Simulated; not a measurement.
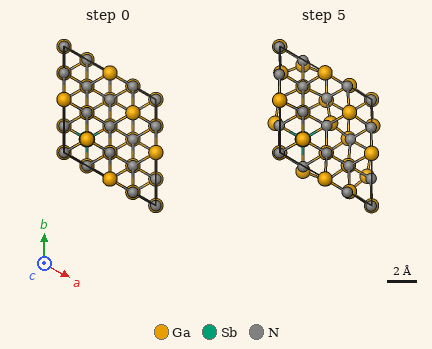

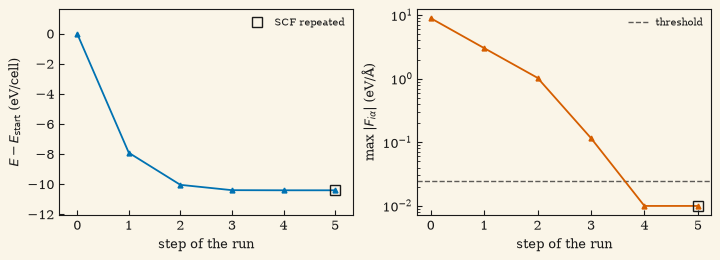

First and last geometry of a relaxation of a defect cell of composition Ga₁₆SbN₁₅, with the history of the run. Style: ball-and-stick. Shown: the cell of the calculation (origin shifted), along the c axis.

Case: Sb on a N site (c), charge +0, atoms relaxed at the host's cell.

Method: DFT PBE, scalar-relativistic, plane waves, PAW. Set-up: plane-wave cutoff 420 eV; k-point mesh 2 × 2 × 2; occupations gaussian; smearing width 0.01 eV; mesh shifted by (0.5, 0.5, 0.5); no spin polarisation; atoms relaxed in a fixed cell; force threshold 0.025 eV/Å; at most 45 steps.

Read the history and describe the run.

Answer. It converged. Over 4 accepted moves (5 points after the start) the energy falls by 10.397 eV per cell of the calculation. Largest force component: 9 eV/Å at the start, 0.01 eV/Å at the end. 1 step only repeated the SCF at the same geometry. The largest moves, 0.41 Å, are those of Ga atoms. Largest moves by element: Ga 0.41 Å, N 0.11 Å. Sb stays in place. The cell stays as it was. Some distances before and after: Ga–Sb 1.970 → 2.377 Å, Ga–N 1.970 → 1.926 Å, Ga–N 1.970 → 1.948 Å. Bond angles that change, for instance: Ga–N–Ga 109.5° → 99.0°, Sb–Ga–N 109.5° → 100.1°, N–Ga–N 109.5° → 117.0°.

Limits of the set-up: the periodic images lie only 7.9 Å apart, so the values are limited by the cell's size.

Time and hardware: a run of the PBE relaxation behind this (32 atoms in its input) took 48 s (wall time) on 4 threads of Arm Neoverse V1, with a peak memory of 1 GiB. Launch command: `dft run input.yaml --threads 4 --pin off --max-ram 6144MiB --backend cpu --events-out ev --progress --plain --runs-dir out`. The machine was shared with other jobs. The program was a development build.
